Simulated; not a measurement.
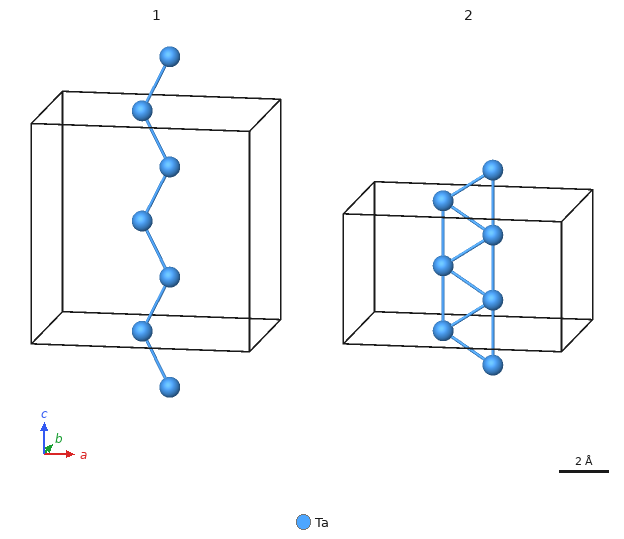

Two geometries of a wire of composition Ta, drawn at one scale. One is the start of a relaxation, the other its converged end. The picture is a ball-and-stick view of the 2 repeat of the cell, with the vacuum cut short, seen slightly off an axis.

Computed with DFT PBE, scalar-relativistic, plane waves, PAW. (plane-wave cutoff 420 eV; k-point mesh 1 × 1 × 14; occupations gaussian; smearing width 0.05 eV; collinear spin; cell relaxed at fixed a, b, alpha, beta, gamma; force threshold 0.01 eV/Å; at most 45 steps)

**Which of the two is the end point?**

Structure 2 is the relaxed one. Case: zigzag chain of atoms. The energy falls by 3.624 eV per cell of the calculation in 15 accepted moves (17 points after the start). Largest force component: 1.4 eV/Å at the start, 0.0014 eV/Å at the end. The line search rejected the trial step at point 12 of the run, counted from 0. At 1 point the geometry stayed and the basis and grid were re-selected for the new cell (energy shift of 1.0 meV per cell of the calculation at most each time). The largest moves relative to the structure's centre, 0.47 Å, are those of Ta atoms. Along the periodic axis the drawn cell goes c 9.312 → 5.493 Å (−41.0 %). Near-neighbour distances that change, for instance: Ta–Ta 4.656 → 2.747 Å, Ta–Ta 2.603 → 2.506 Å. New near contacts form: Ta–Ta (4.66 → 2.75 Å). Bond angles that change, for instance: Ta–Ta–Ta 126.9° → 66.5°. The program noted that the starting moments weren't kept.

Limits of the set-up: the k-point mesh may be coarse for a cell with partly filled bands.

The PBE cell relaxation behind this (2 atoms in its input) took 2.6 min of wall time on 2 threads of AMD EPYC 7R43 (Zen 3), with a peak memory of 0.71 GiB. Command: `dft run input.yaml --threads 2 --pin off --max-ram 5120MiB --backend cpu --events-out ev --progress --plain --runs-dir out`. The host was shared with other jobs. The program was a development build.
